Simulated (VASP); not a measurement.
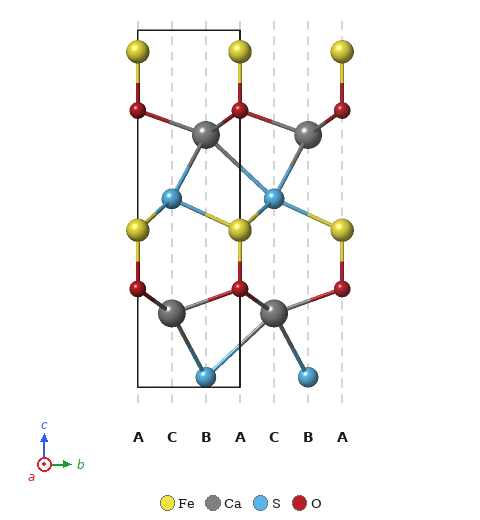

The picture looks along a close-packed row of the hexagonal mesh; c points upwards. The dashed lines mark the three columns A (0, 0), B (1/3, 2/3) and C (2/3, 1/3). The sequence starts with the first layer at or above the cell's origin.

CaFeSO. Coordinates: an entry of the Crystallography Open Database, as set up for an electronic-structure calculation.

Read off the stacking sequence over one period.

Answer. S(B) – Ca(C) – O(A) – Fe(A) – S(C) – Ca(B) – O(A) – Fe(A) (eight layers in 11.35 Å).

The PBE single point behind this (8 atoms in its input) took 5.4 min of wall time on one MPI rank of AMD EPYC 7R43 (Zen 3). Launch command: `mpirun -np 1 vasp_std > vasp.out`. The host was shared, so the time is rough.
